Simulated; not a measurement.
# Cs2InAgCl6 (Fm-3m): relaxation of cell and atoms with LDA

Aim: the relaxation of cell and atoms of Cs2InAgCl6 with LDA.

All numbers are computed with an electronic-structure code; they aren't measurements. Logs are shortened: lines on timing, memory, paths and dates and some standing lists are left out, and cuts for length are marked.

**1. The structure**

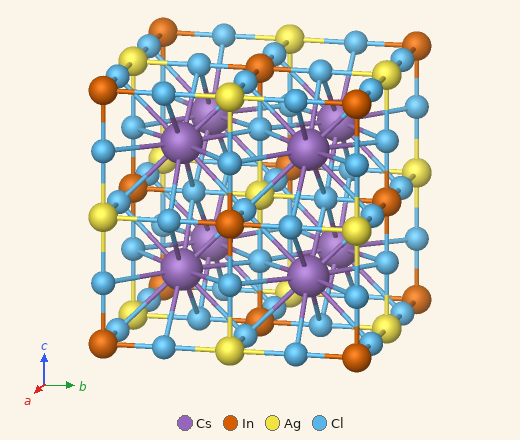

The structure, seen slightly off an axis (caesium purple, indium orange, silver yellow, chlorine blue).

**2. Relaxation of cell and atoms, LDA, target pressure 10 GPa, at which the enthalpy is minimised**

Contents of input.yaml:

```yaml
crystal:
  lattice:
    - [0.0, 5.2345, 5.2345]
    - [5.2345, 0.0, 5.2345]
    - [5.2345, 5.2345, 0.0]
  atoms:
    - { symbol: Cs, position: [0.75, 0.75, 0.75] }
    - { symbol: Cs, position: [0.25, 0.25, 0.25] }
    - { symbol: In, position: [0.0, 0.0, 0.0] }
    - { symbol: Ag, position: [0.5, 0.5, 0.5] }
    - { symbol: Cl, position: [0.76021, 0.76021, 0.23979] }
    - { symbol: Cl, position: [0.23979, 0.23979, 0.76021] }
    - { symbol: Cl, position: [0.76021, 0.23979, 0.76021] }
    - { symbol: Cl, position: [0.23979, 0.76021, 0.76021] }
    - { symbol: Cl, position: [0.23979, 0.76021, 0.23979] }
    - { symbol: Cl, position: [0.76021, 0.23979, 0.23979] }
hamiltonian:
  xc: lda
  pseudopotentials: { kind: paw }
kpoints:
  mp_grid: { grid: [4, 4, 4] }
scf:
  occupations: { method: fermi_dirac, width: 0.05 }
output:
  forces: true
  stress: true
  eigenvalues: true
relax:
  f_tol: 0.01
  max_steps: 40
  cell: { stress_tol: 0.05, p_target: 10.0 }
```

Potentials or basis: built-in PAW.

Launch:

```
$ dft run input.yaml --threads 4 --pin off --max-ram 11264MiB --backend cpu --events-out ev --progress --plain --runs-dir out
```

Standard output:

```text
Warning: RAYON_NUM_THREADS=4 ignored (pool sized by the plan → 4); use --threads N
Engine: dft, x86_64-unknown-linux-gnu
Pseudopotentials: kind: paw
Pseudopotential: Cs, paw, valence charge 9, recommended cutoff 420 eV (normal), Cs.paw
Pseudopotential: In, paw, valence charge 13, recommended cutoff 420 eV (normal), In.paw
Pseudopotential: Ag, paw, valence charge 19, recommended cutoff 420 eV (normal), Ag.paw
Pseudopotential: Cl, paw, valence charge 7, recommended cutoff 420 eV (normal), Cl.paw
Functional definition: SPW92
  exchange = slater_x
  correlation = pw_c
Crystal: 10 atoms, lattice volume = 286.850 Å³
Basis set: ecut = 420 eV, 5601 PW (Γ)
Bands: 56, of which v1, the nominal top of the filled ones, is band 46 counted from 1 (45 counted from 0)
Symmetry: 48 space group operations
Space group: Fm-3m (ITA 225), of the structure as read, at distance tolerance 6.6e-5 Å
k-points: 8 of 64
Non-local potential: Cs, projectors of the file, l = 0: 3, l = 1: 2, l = 2: 2, l = 3: 2
Non-local potential: In, projectors of the file, l = 0: 2, l = 1: 2, l = 2: 2, l = 3: 2
Non-local potential: Ag, projectors of the file, l = 0: 3, l = 1: 2, l = 2: 2, l = 3: 1
Non-local potential: Cl, projectors of the file, l = 0: 2, l = 1: 2, l = 2: 2
PAW form: soft (Blöchl's): semilocal exchange-correlation on the pseudo side does not see the compensation charge
PAW frozen core: Cs, regenerated for the run's functional, and the local potential with it (the file was generated under x = pbe(κ = 0.804, μ = 0.2195149727645171), c = pbe(β = 0.06672455060314922))
PAW frozen core: In, regenerated for the run's functional, and the local potential with it (the file was generated under x = pbe(κ = 0.804, μ = 0.2195149727645171), c = pbe(β = 0.06672455060314922))
PAW frozen core: Ag, regenerated for the run's functional, and the local potential with it (the file was generated under x = pbe(κ = 0.804, μ = 0.2195149727645171), c = pbe(β = 0.06672455060314922))
PAW frozen core: Cl, regenerated for the run's functional, and the local potential with it (the file was generated under x = pbe(κ = 0.804, μ = 0.2195149727645171), c = pbe(β = 0.06672455060314922))
PAW one-centre angular grid: Cs, 194 points (default); XC on 64 Gauss nodes
PAW one-centre angular grid: In, 590 points (default); XC on 64 Gauss nodes
PAW one-centre angular grid: Ag, 590 points (default); XC on 64 Gauss nodes
PAW one-centre angular grid: Cl, 110 points (default); XC on 64 Gauss nodes
Initial density: superposition of atomic densities (neutral atoms: chi_scale 0, normalization atom), corrected by the library's trained network
Initial wavefunctions: pseudopotential atomic-orbital guess
Functional: x = slater, c = lda
SCF iter   1: F=—  HF=-30203.357523 eV  |F-HF|=—  |Δ(HF+E_count)|=         —  Δρ=7.54e-3  dr2=1.60e-1  ethr=1.77e-3  ⟨swp⟩=9.1  Hψ=2007  notcnv=0  defer=6
preconditioner: auto → Resta (q_TF=auto, 2.257 Å⁻¹)  ε∞=3.6  [insulator: Δε(μ)=0.764 eV  Ē_g=12.528 eV  σ=0.050 eV  W_gap=1.00  n_scr=58 (ndim 8)  ℏωp=20.1 eV  f_vac=0.035  D(μ)=0.00/eV (n_scr^D=0)  ε∞_Penn≈3.6]
SCF iter   2: F=—  HF=-30203.313449 eV  |F-HF|=—  |Δ(HF+E_count)|=   4.41e-2  Δρ=3.34e-3  dr2=2.59e-2  ethr=1.74e-4  ⟨swp⟩=2.0  Hψ=792  notcnv=0  defer=24
SCF iter   3: F=—  HF=-30203.306269 eV  |F-HF|=—  |Δ(HF+E_count)|=   7.18e-3  Δρ=1.19e-3  dr2=3.31e-3  ethr=2.82e-5  ⟨swp⟩=2.0  Hψ=757  notcnv=0  defer=24
SCF iter   4: F=—  HF=-30203.305595 eV  |F-HF|=—  |Δ(HF+E_count)|=   6.74e-4  Δρ=3.27e-4  dr2=2.85e-4  ethr=3.59e-6  ⟨swp⟩=2.0  Hψ=782  notcnv=0  defer=24
SCF iter   5: F=—  HF=-30203.305604 eV  |F-HF|=—  |Δ(HF+E_count)|=   9.26e-6  Δρ=6.66e-5  dr2=1.41e-5  ethr=3.10e-7  ⟨swp⟩=2.5  Hψ=655  notcnv=0  defer=24
SCF iter   6: F=—  HF=-30203.305527 eV  |F-HF|=—  |Δ(HF+E_count)|=   7.64e-5  Δρ=1.76e-5  dr2=1.25e-6  ethr=1.53e-8  ⟨swp⟩=2.9  Hψ=810  notcnv=0  defer=24
SCF iter   7: F=—  HF=-30203.305527 eV  |F-HF|=—  |Δ(HF+E_count)|=   2.91e-8  Δρ=5.25e-6  dr2=1.28e-7  ethr=1.36e-9  ⟨swp⟩=2.0  Hψ=753  notcnv=0  defer=24
SCF iter   8: F=-30203.305527 eV  HF=-30203.305527 eV  |F-HF|=1.80e-9  |Δ(HF+E_count)|=   6.85e-9  Δρ=1.36e-6  dr2=7.66e-9  ethr=1.09e-10  ⟨swp⟩=12.8  Hψ=2157  notcnv=0
[... 68 lines left out ...]
SCF iter   6: F=-30202.501439 eV  HF=-30202.501439 eV  |F-HF|=1.46e-11  |Δ(HF+E_count)|=  5.82e-11  Δρ=1.17e-7  dr2=4.25e-11  ethr=1.00e-12  ⟨swp⟩=7.1  Hψ=1832  notcnv=0
SCF 7 converged in 6 iterations: F = -30202.501439 eV  dr2 = 4.25e-11
relax step   7: F+E_penalty+E_count = -30202.50143876 eV  Δ(F+E_penalty+E_count) = +4.131e-3 eV  max|allowed force component| = 3.042e-3 eV/Å  Δτ_max = 0.0000 Å  P = +10.008 GPa  Ω = 225.679 Å³  stress off target by 7.92e-3 GPa  SCF on the basis re-selected at this cell (its energy is not comparable with the rows above)  (6 SCF iters)
basis re-selected at this cell: Δ(F+E_penalty+E_count) = +4.131e-3 eV, ΔP = +0.002 GPa vs the last step (what re-selecting the basis moved, of the pressure what is left beyond the Pulay correction that the steps carried, after the strain that the cell walked since its last selection, with what the two solves' SCF thresholds leave and, on support functions, any second-order correction that the steps lacked; it is no measure of the basis error at this ecutwfc). The dense FFT grid was sized anew with the basis: this SCF ran on 48×48×48 points, the steps before it on 50×50×50, so part of this shift can come from that change (see relax.cell in the input reference). This SCF's stress stands 7.92e-3 GPa from its target on what of the cell is left free (relax.cell.stress_tol is 5.00e-2 GPa) and its largest allowed force component is 3.04e-3 eV/Å (relax.f_tol is 1.00e-2 eV/Å): within both
SCF converged after 6 iterations
Free energy (F): -30202.501439 eV
Harris-Foulkes:  -30202.501439 eV  (|F-HF|=1.46e-11)
Internal energy: -30202.501252 eV  (E = F + TS)
E sigma→0 (E₀):  -30202.501345 eV
Entropy (-TS):   -0.000187 eV (-0.019 meV/atom)
Fermi energy:    7.955303 eV
--- Per-component energies (eV) ---
  E_band       = -463.917757
  E_kinetic    = 2050.377674
  E_local      = -6939.923174  (includes V_loc(G=0)·N_el)
  E_nonlocal   = 711.558824
  E_hartree    = 2903.562521
  E_xc         = -1388.098401
  E_vxc        = -1330.621878  (∫ρ·V_xc dr)
  E_paw        = -21350.498488  (= ΣΔE_a)
  E_vpaw       = -762.435226  (= ΣTr[D̂ρ^β])
  E_aug_tail   = 0.000897  (compensation charges beyond the density's cutoff)
  E_ewald      = -6192.174512
  E_core_change = 2.693407  (= ΣΔE_core)
  E_smearing   = -0.000187  (= −TS)
  E_closure    = 0.000000  (closes the sum)
  Σ components = -30202.501439   (vs F -30202.501439, Δ=0.00e0)
--- Forces (eV/Å), atoms counted from 1 ---
  atom   1  Cs    -0.00000000    -0.00000000    -0.00000000
  atom   2  Cs     0.00000000     0.00000000     0.00000000
  atom   3  In    -0.00000000     0.00000000    -0.00000000
  atom   4  Ag     0.00000000    -0.00000000    -0.00000000
  atom   5  Cl    -0.00000000     0.00000000    -0.00304200
  atom   6  Cl     0.00000000     0.00000000     0.00304200
  atom   7  Cl    -0.00000000    -0.00304200     0.00000000
  atom   8  Cl    -0.00304200    -0.00000000    -0.00000000
  atom   9  Cl     0.00000000     0.00304200    -0.00000000
  atom  10  Cl     0.00304200     0.00000000     0.00000000
  max |Σ_I F_I| component: 1.95e-17 eV/Å
--- Stress (GPa, compression-positive) ---
       10.007921      -0.000000      -0.000000
       -0.000000      10.007921       0.000000
       -0.000000       0.000000      10.007921
  P = ⅓ Tr σ = 10.0079 GPa (100.079 kbar)
--- Band table (eV; the first three rows and the last of 8) ---
  k-point 0: bands = ["-83.0001", "-46.6133", "-46.6133", "-46.6133", "-12.7823", "-12.6961", "-8.4361", "-8.2603", "-8.2603", "-7.5762", "-7.5762", "-7.5762", "-6.7577", "-6.7577", "-6.7577", "-5.9082", "-5.9082", "-0.6204", "-0.2658", "-0.2658", "-0.2658", "0.0599", "0.0599", "0.0599", "2.4914", "2.4914", "2.4914", "2.6100", "2.6100", "3.3919", "3.3919", "3.3919", "4.7767", "4.7767", "4.7767", "5.2990", "5.2990", "5.2990", "5.4372", "5.4372", "5.4372", "5.7327", "5.7327", "5.7327", "7.6026", "7.6026", "8.1926", "11.6466", "11.6466", "11.9067", "11.9067", "11.9067", "12.2605", "13.1327", "13.1327", "13.1327"]
  k-point 1: bands = ["-83.0001", "-46.6133", "-46.6133", "-46.6133", "-12.7652", "-12.7045", "-8.3661", "-8.2763", "-8.2763", "-7.7431", "-7.5522", "-7.5522", "-6.7572", "-6.7572", "-6.7563", "-5.9294", "-5.9294", "-0.2781", "-0.1416", "-0.1416", "0.0508", "0.1107", "0.1107", "0.2709", "1.9178", "1.9522", "1.9522", "3.1739", "3.3187", "3.3187", "3.3914", "3.3914", "4.5127", "4.5127", "4.5170", "4.8979", "5.2632", "5.2632", "5.2857", "5.4323", "5.4323", "5.5307", "5.5307", "5.5724", "7.1041", "7.1041", "9.0672", "11.9994", "12.1959", "12.1959", "12.7888", "12.7888", "12.8887", "13.6210", "13.6425", "13.6425"]
  k-point 2: bands = ["-83.0001", "-46.6133", "-46.6133", "-46.6133", "-12.7306", "-12.7303", "-8.2915", "-8.2915", "-8.2237", "-7.9787", "-7.5287", "-7.5287", "-6.7568", "-6.7568", "-6.7550", "-5.9507", "-5.9507", "0.0455", "0.0455", "0.1143", "0.1143", "0.2884", "0.4784", "0.5035", "1.1585", "1.7097", "1.7097", "2.9415", "3.2645", "3.2645", "3.7086", "4.0330", "4.0330", "4.3347", "4.3347", "4.8255", "4.8255", "5.1735", "5.1778", "5.2542", "5.4155", "5.4155", "5.4887", "5.4887", "6.6839", "6.6839", "10.1596", "11.5186", "13.1043", "13.1043", "13.2587", "13.2587", "13.4235", "13.4302", "14.5417", "14.5417"]
  k-point 7: bands = ["-83.0001", "-46.6133", "-46.6133", "-46.6133", "-12.7273", "-12.7273", "-8.4448", "-8.2899", "-8.2044", "-7.6819", "-7.5945", "-7.5945", "-6.7559", "-6.7555", "-6.7555", "-6.1132", "-5.9324", "0.0991", "0.2396", "0.2396", "0.3015", "0.3294", "0.3967", "0.4151", "1.5011", "2.4159", "2.4159", "2.6423", "2.9289", "2.9289", "3.2499", "3.3775", "4.1894", "4.1894", "4.5087", "4.5894", "4.5894", "4.6080", "4.6625", "5.1402", "5.1402", "5.5744", "5.5744", "5.7382", "6.1731", "6.8836", "11.5361", "12.9322", "13.7337", "13.7337", "14.1330", "14.1330", "14.3678", "14.4364", "14.4442", "14.5169"]
--- Relaxed structure (6 steps of the walk, 6 accepted, 1 SCFs on fresh bases) ---
  F+E_penalty+E_count = -30202.50143876 eV   max|allowed force component| = 3.042e-3 eV/Å   (the final SCF, on the basis selected at the relaxed cell)
  cell:  # Å, volume = 225.6786 Å³
    - [-3.821528862725857e-34, 4.832295247947854, 4.832295247947854]
    - [4.832295247947854, 4.553988738205849e-33, 4.832295247947854]
    - [4.832295247947854, 4.832295247947854, 5.0380490975255137e-33]
  atoms:
    - { symbol: Cs, position: [0.75, 0.75, 0.75] }
    - { symbol: Cs, position: [0.25, 0.25, 0.25] }
    - { symbol: In, position: [-2.0961172959314744e-18, -2.73406603817149e-19, 5.219580618327385e-19] }
    - { symbol: Ag, position: [0.5, 0.5, 0.5] }
    - { symbol: Cl, position: [0.7514681451873909, 0.7514681451873909, 0.2485318548126093] }
    - { symbol: Cl, position: [0.24853185481260903, 0.24853185481260903, 0.7514681451873912] }
    - { symbol: Cl, position: [0.7514681451873909, 0.2485318548126093, 0.7514681451873909] }
    - { symbol: Cl, position: [0.2485318548126093, 0.7514681451873909, 0.7514681451873909] }
    - { symbol: Cl, position: [0.24853185481260903, 0.7514681451873912, 0.2485318548126091] }
    - { symbol: Cl, position: [0.7514681451873912, 0.24853185481260903, 0.2485318548126091] }
```

Wall time 6.4 s (4 threads of AMD EPYC 9R45 (Zen 5), shared host); peak memory 0.85 GiB.

Results:

| Property | Result |
| --- | --- |
| Free energy | -30202.5014 eV |
| Relaxed volume | 22.57 Å³/atom |
| Relaxed cell | a = 6.834 Å, b = 6.834 Å, c = 6.834 Å, α = 60.00°, β = 60.00°, γ = 60.00° |
| Space group after relaxing | Fm-3m (No. 225) |
| Energy change on relaxing (the enthalpy is what falls) | +80.4 meV/atom |
| Ionic steps | 7 |
| Pressure after relaxing | 10.0 GPa |
| Largest force after relaxing | 0.003 eV/Å |
| Band gap on the k mesh | 0.59 eV, direct |

Forces in eV/Å, atoms in the order of the input:
```
Cs   0.000  0.000  0.000
Cs   0.000  0.000  0.000
In   0.000  0.000  0.000
Ag   0.000  0.000  0.000
Cl   0.000  0.000 -0.003
Cl   0.000  0.000  0.003
Cl   0.000 -0.003  0.000
Cl  -0.003  0.000  0.000
Cl   0.000  0.003  0.000
Cl   0.003  0.000  0.000
```

Step by step:
| step | energy change (eV) | largest force (eV/Å) | volume (Å³) |
| --- | --- | --- | --- |
| 1 | 0.0000 | 0.3125 | 286.85 |
| 2 | -0.0502 | 0.3393 | 247.83 |
| 3 | 1.9374 | 0.8466 | 212.59 |
| 4 | 0.6583 | 0.1968 | 228.16 |
| 5 | 0.7878 | 0.0647 | 225.88 |
| 6 | 0.8000 | 0.0019 | 225.68 |
| 7 | 0.8041 | 0.0030 | 225.68 |

Final structure:
```xyz
10
Lattice="0.0000 4.8323 4.8323 4.8323 0.0000 4.8323 4.8323 4.8323 0.0000" Properties=species:S:1:pos:R:3 pbc="T T T"
Cs    7.2484    7.2484    7.2484
Cs    2.4161    2.4161    2.4161
In    0.0000    0.0000    0.0000
Ag    4.8323    4.8323    4.8323
Cl    4.8323    4.8323    7.2626
Cl    4.8323    4.8323    2.4020
Cl    4.8323    7.2626    4.8323
Cl    7.2626    4.8323    4.8323
Cl    4.8323    2.4020    4.8323
Cl    2.4020    4.8323    4.8323
```

Caveat: the volume moved by over 15 % within the run, which can make the end points rough; the plane-wave basis is chosen anew once the cell has moved, so the energies of steps on either side of that aren't comparable; spin-orbit coupling is left out, which moves the levels of the heavy elements. Zero-point motion and thermal expansion aren't in these numbers.
